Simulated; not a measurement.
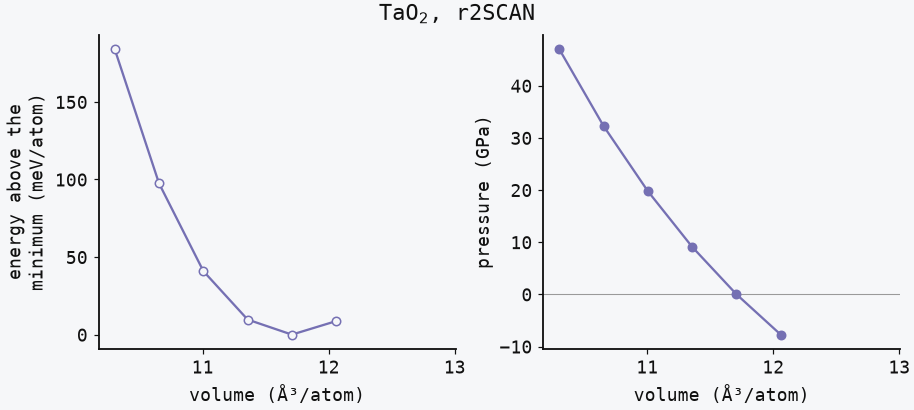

The plot gives the computed energy above the minimum and pressure against volume for TaO₂, space group P4_2/mnm (No. 136).

Cell as given: a = 4.968 Å, b = 4.968 Å, c = 2.846 Å, α = 90.00°, β = 90.00°, γ = 90.00°; 6 atoms.

Computed with an electronic-structure code: third-order Birch-Murnaghan fit to density functional energies at scaled volumes of the given relaxed cell, shape and atoms relaxed at each volume (as far as symmetry leaves them free); energies count from the fitted minimum; plane waves with PAW datasets, Γ-centred k mesh. Level: r2SCAN, no spin polarisation.

| setting | value |
| --- | --- |
| wave cutoff | 500 eV |
| k mesh | 8×8×12 |
| occupations | Gaussian |
| smearing width | 0.1 eV |

The points at volume 12.410 Å³/atom and 12.879 Å³/atom are left out of the plot. What values does the calculation give there?

```json
{"volume (Å³/atom)": "12.410", "energy above the minimum (meV/atom)": "33.1", "pressure (GPa)": "-14.29"}
{"volume (Å³/atom)": "12.879", "energy above the minimum (meV/atom)": "85.9", "pressure (GPa)": "-21.50"}
```

Wall times with 6 atoms in the input, where recorded: r2SCAN fixed-volume relaxation (7 runs), 73 s to 2.9 min each; r2SCAN cell relaxation, 3 min. They ran on one thread of AMD EPYC 7R43 (Zen 3) or Intel Xeon Platinum 8488C (Sapphire Rapids). This isn't a like-for-like benchmark. The hosts were shared with other jobs. The program was a development build.
